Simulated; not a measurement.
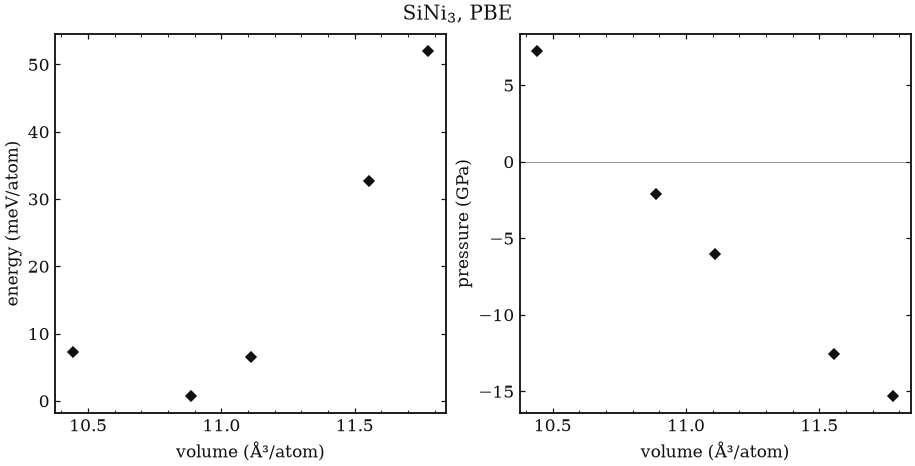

Plotted: energy and pressure against volume for SiNi₃, space group Pm-3m (No. 221).

Cell as given: a = 3.542 Å, b = 3.542 Å, c = 3.542 Å, α = 90.00°, β = 90.00°, γ = 90.00°; 4 atoms.

Computed with an electronic-structure code: all-electron LAPW DFT, collinear spins; energies at scaled volumes of the given cell, shape and fractions fixed, counted from the fit's minimum, third-order Birch-Murnaghan fit. Level: PBE, collinear spin.

| setting | value |
| --- | --- |
| k mesh | 8×8×8 |
| occupations | Fermi–Dirac |
| smearing width | 0.05 eV |
| potentials | all electron LAPW, scalar relativistic |
| program settings | basis error eV/atom 0.001 |

The points at volume 10.66 Å³/atom and 11.33 Å³/atom are left out of the plot. What values does the calculation give there?

| volume (Å³/atom) | energy (meV/atom) | pressure (GPa) |
| --- | --- | --- |
| 10.66 | 0.78 | 2.28 |
| 11.33 | 17.27 | −9.50 |

Keep in mind: the program warns: seeded moment not kept.

A run of the PBE equation of state behind this (4 atoms in its input) took 2.5 min (wall time) on 4 threads of Arm Neoverse V1. The host was shared, and the program was a development build.
